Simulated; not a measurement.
# CaFe2As2: what the fields show

```xyz
10
Lattice="2.7440 -2.7476 0.0000 2.7440 2.7476 0.0000 0.0000 0.0000 11.8024" Properties=species:S:1:pos:R:3 pbc="T T T"
Ca    2.7440    0.0000    0.0000
Ca    0.0000    0.0000    5.9012
Fe    1.3720    1.3738    2.9506
Fe    1.3720   -1.3738    8.8518
Fe    1.3720   -1.3738    2.9506
Fe    1.3720    1.3738    8.8518
As    2.7440    0.0000    4.4405
As    0.0000    0.0000   10.3417
As    0.0000    0.0000    1.4607
As    2.7440    0.0000    7.3619
```

Space group Fmmm; a cell that goes back to a database of computed crystals (as listed there, or changed since), not necessarily the ambient phase; not relaxed (largest force 0.3 eV/Å); spin-polarised.

Method: DFT PBE, scalar-relativistic, plane waves, PAW.

The density is the valence pseudo-density of a PAW calculation; it isn't the true density close to the nuclei.

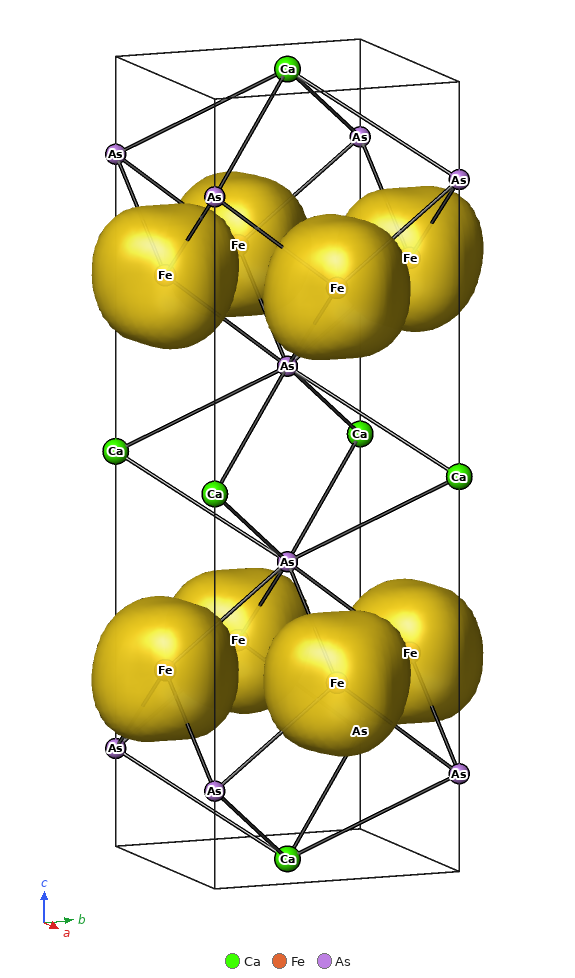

Figure 1. Isosurfaces of the magnetisation density (up minus down) at +0.04 (yellow) and −0.04 e/Å³ (cyan), seen slightly off an axis. Sticks mark near contacts.

Where is the spin, and how is it ordered?

The largest spin moments sit on Fe: +2.4 μB (×4) in one cell of 10 atoms: parallel moments (a ferromagnetic arrangement) in this solution. The cell of the calculation (5 atoms) carries 5.0 μB of net spin moment. Only one sign reaches the isovalue.

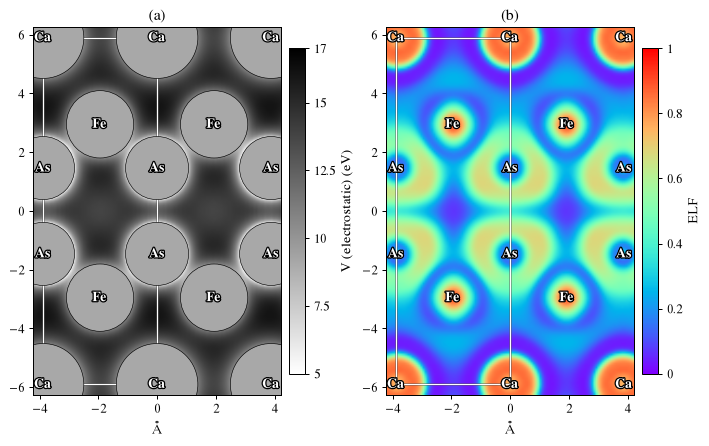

Figure 2. (a) electrostatic potential (local pseudopotential plus Hartree) felt by an electron; (b) ELF on the (010) plane of the cell of the magnetic structure. Grey discs cover the atomic cores in the potential map.

Interpret the plot.

The plane passes through Ca, Fe and As nuclei. Fe–As (2.45 Å): the ELF is about 0.40 at the midpoint. The features right at Ca and Fe lie inside the PAW spheres, where the map follows smoothed inner orbitals and isn't to be read closely. Outside the cores the potential energy rises away from the atoms and is highest about 2.0 Å from the nearest atoms; its zero is arbitrary.

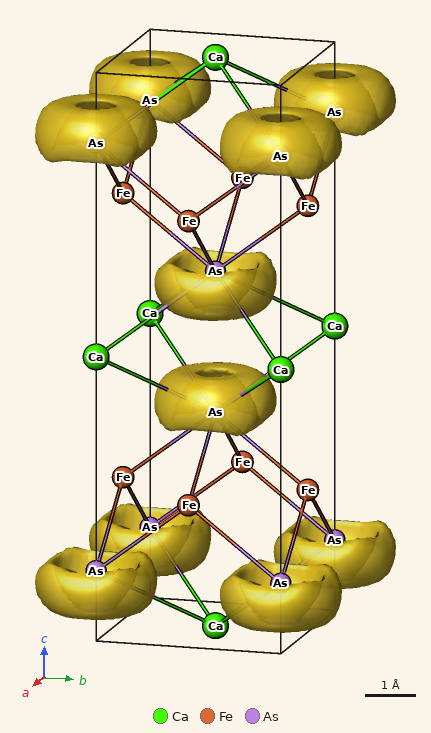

Figure 3. Isosurface of the ELF at 0.65 (yellow), seen slightly off an axis. Core shells and regions of very low density are left out. Sticks mark near contacts.

Identify the bonds, lone pairs and shells in this picture.

At this value the surface marks out four regions wrapped around As (the valence shell of each), counted in one cell of 10 atoms. Any copies at cell faces, edges or corners count once. Profiles from the grid: Ca–As (3.11 Å): the ELF is about 0.25 at the midpoint and 0.05 at its lowest between the atoms.

Does the calculation make it a metal, or give it a gap?

It is gapless in this calculation (a metal or semimetal).

Run time: the PBE single point behind this (5 atoms in its input) took 3.1 min on one thread of Arm Neoverse V1, with a peak memory of 1.1 GiB. The command was `dft run input.yaml --threads 1 --pin off --max-ram 2560MiB --backend cpu --events-out ev --progress --plain --runs-dir out`. The host was shared with other jobs. The program was a development build.
